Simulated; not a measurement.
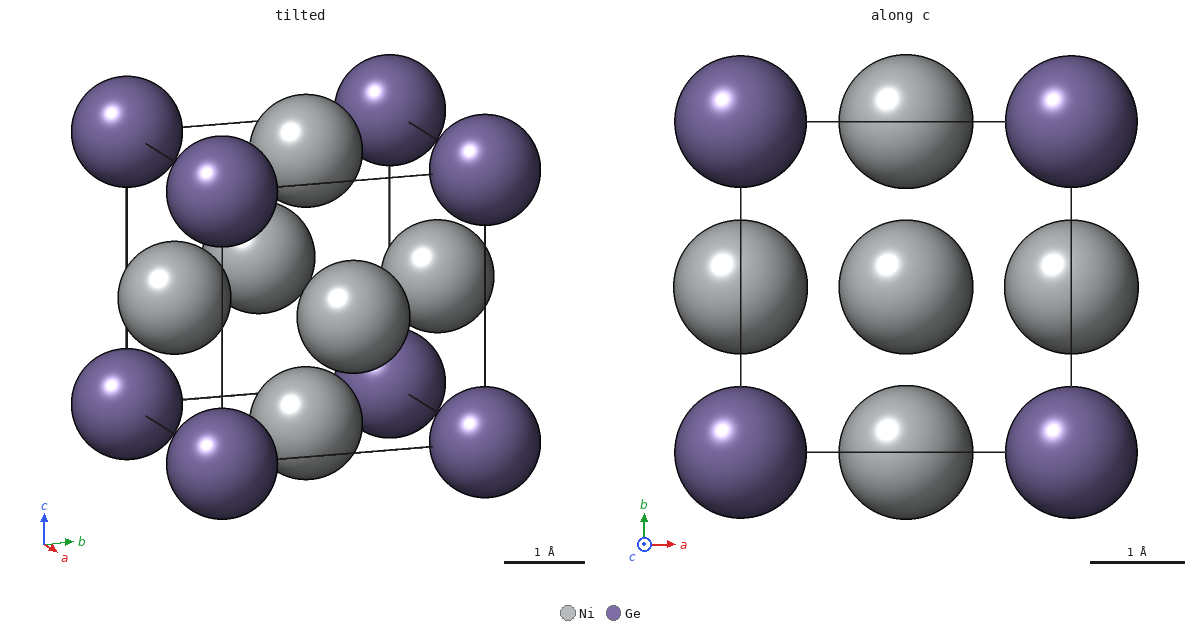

View slightly off an axis and along the c axis, drawn as a spheres-only model. The wireframe shows the conventional unit cell.

What structure is drawn here?

The stoichiometry is Ni₃Ge. Space group: Pm-3m (No. 221). Lattice: primitive cubic. It adopts the structure known as Cu₃Au (L1₂) type. Content of the cell: 3 Ni, 1 Ge (Z = 1). Ni is linked to eight Ni and four Ge in a cuboctahedral arrangement (about 2.5 Å to Ni, 2.5 Å to Ge). Ge is linked to twelve Ni in a cuboctahedral arrangement at about 2.5 Å.

The structure was taken from a structure listed in the Materials Project. Earlier steps of the study, as a rule a relaxation of our own, may have changed the cell and positions, so they can lie some per cent off the listed ones. It went into a calculation with the program.

Run time: the r2SCAN single point behind this (8 atoms in its input) took 49 s of wall time on 2 threads of Arm Neoverse V1, with a peak memory of 0.95 GiB. The host was shared, and the program was a development build.
